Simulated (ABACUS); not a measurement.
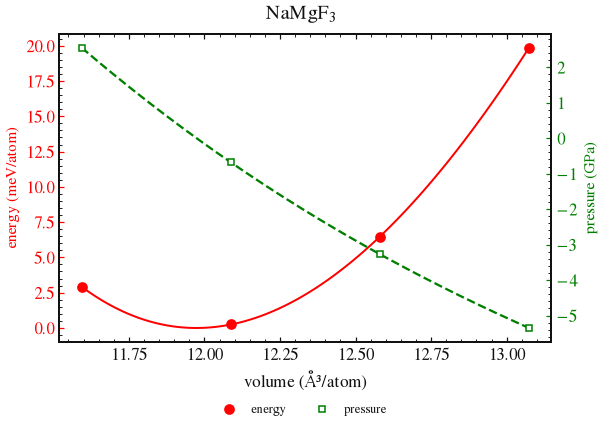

Energy and pressure against volume for NaMgF₃, space group Pm-3m (No. 221).

A third-order Birch–Murnaghan fit gives V0 = 11.97 Å³/atom, B0 = 73.6 GPa and B′ = 4.3. The energy is 2.93 meV/atom at volume 11.59 Å³/atom and 19.85 meV/atom at 13.07 Å³/atom; the lowest computed point is at volume 12.09 Å³/atom (0.24 meV/atom), and no other minimum shows. The pressure falls from 2.55 GPa at volume 11.59 Å³/atom to −5.35 GPa at 13.07 Å³/atom, and changes sign near 11.98 Å³/atom.

Computed with ABACUS 3.10.1: DFT in plane waves or numerical atomic orbitals with pseudopotentials, no spin polarisation; energies at scaled volumes of the given cell, shape and fractions fixed, counted from the fit's minimum, third-order Birch-Murnaghan fit. Level: PBEsol.

- k mesh: 6×6×6
- occupations: Fermi–Dirac
- smearing width: 0.05 eV
- potentials: unnamed-code NC PBE
- wave cutoff: 1333 eV
- density cutoff: 5333 eV
- program settings: basis pw

Starting cell:
```
CELL_PARAMETERS angstrom
3.95084 0.00000 0.00000
0.00000 3.95084 0.00000
0.00000 0.00000 3.95084
ATOMIC_POSITIONS crystal
Mg 0.50000 0.50000 0.50000
Na 0.00000 0.00000 0.00000
F 0.00000 0.50000 0.50000
F 0.50000 0.00000 0.50000
F 0.50000 0.50000 0.00000
```

Time and hardware: 5 timed runs behind this (PBEsol equation of state; inputs of 5 atoms) took 14 to 67 s of wall time each (median 17 s), on 4 MPI ranks of Intel Xeon Platinum 8259CL (Skylake/Cascade Lake). Launch command: `OMP_NUM_THREADS=1 mpirun -np 4 abacus > log`. The hosts were shared with other jobs, which can slow a run.
